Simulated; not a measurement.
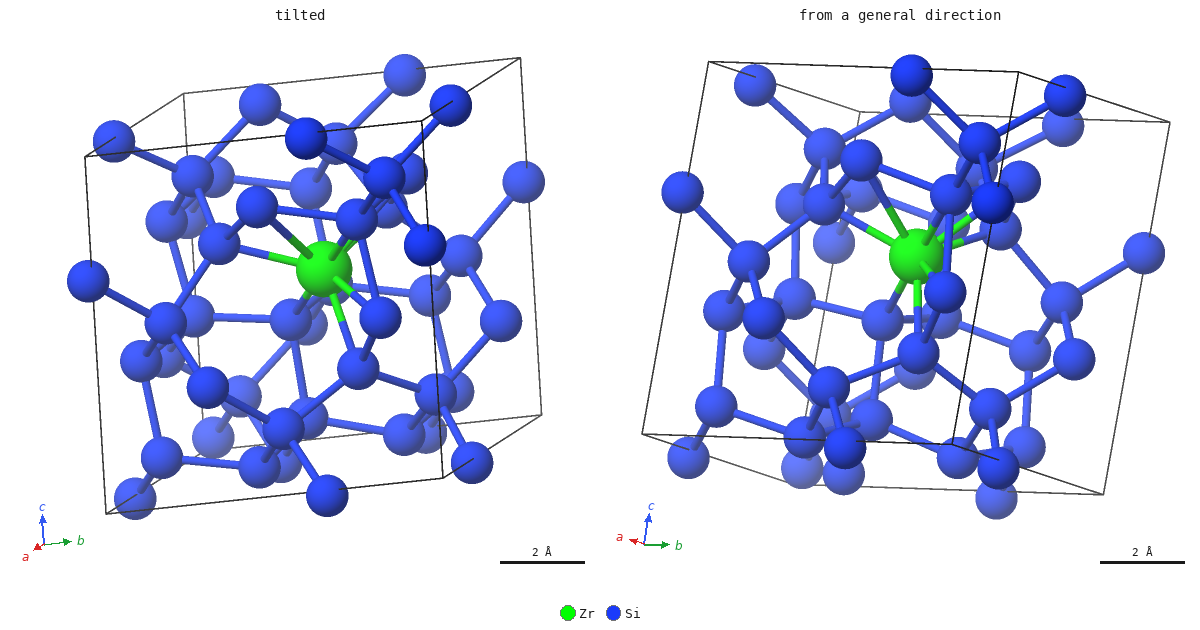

We look at a ball-and-stick model of the crystal slightly off an axis and from a general direction. One supercell is outlined, and atoms on its boundary appear in each equivalent place. The host is Si, in a cell of 36 sites, and the cell carries a charge of +1.

**Describe the defect.**

Zirconium on a silicon site (a substitutional impurity). It is bonded to eight Si at about 2.6 to 3.1 Å.

Setup: unnamed code, DFT PBE, scalar-relativistic, plane waves, PAW; cutoff 420 eV, a 2×2×2 k-point grid, Gaussian smearing of 0.02 eV, collinear spins.

**Is the defect magnetic?**

Yes, a net moment of 0.5 μB per cell in this solution, though bands are partly filled on the k-mesh, so it needn't be a moment of the defect.

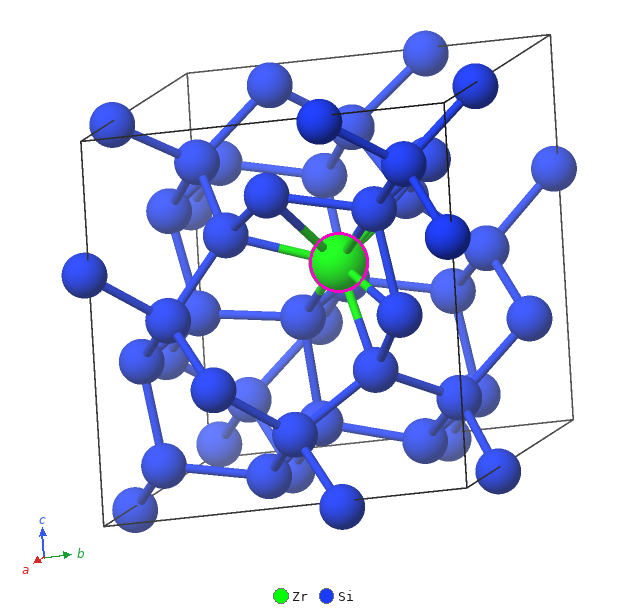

The same cell with a ring at the defect's site.

The atoms were relaxed in the host's cell with DFT PBE, scalar-relativistic, plane waves, PAW.

Cost: the PBE relaxation behind this (36 atoms in its input) took 8.3 min (wall time) on 4 threads of Arm Neoverse V1, with a peak memory of 2 GiB. The machine was shared, so the time is rough. The program was a development build.
